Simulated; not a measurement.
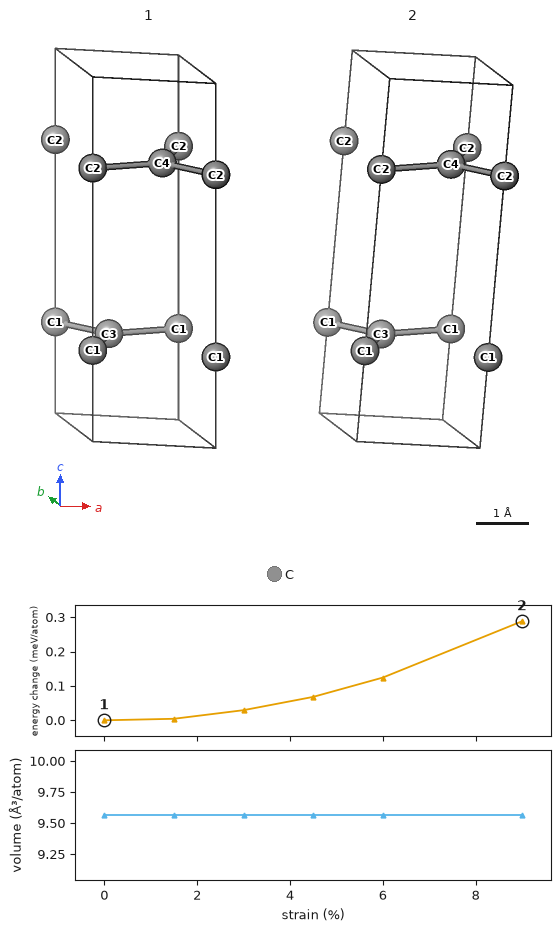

Members of a series of calculations on a crystal of C (set up in P6_3/mmc), marked on the first curve. Style: ball-and-stick. Shown: the cell of the calculation, slightly off an axis.

Theory: DFT PBEsol, scalar-relativistic, plane waves, PAW. (plane-wave cutoff 420 eV; k-point mesh 24 × 24 × 8; occupations gaussian; smearing width 0.1 eV; no spin polarisation)

Which kind of strain is it, and how does the structure respond?

Answer. Shear of c along a, cell held, atoms relaxed. 1 (strain 0.0 %): energy change 0.0 meV/atom, volume 9.56 Å³ per atom. 2 (strain 9.0 %): energy change 0.3 meV/atom, volume 9.56 Å³ per atom. The rest compares 1 with 2. The drawn cell changes at constant volume: a = b unchanged at 2.459 Å, c 7.307 → 7.337 Å (+0.4 %), α 90.0° → 92.6°, β 90.0° → 84.9°. 

Cost: 6 of the runs behind this (inputs of 4 atoms) took 8 to 47 s of wall time each (median 46 s), on one thread of Arm Neoverse V1 or Arm Neoverse V2. The hosts were shared, so the times are rough. The program was a development build.
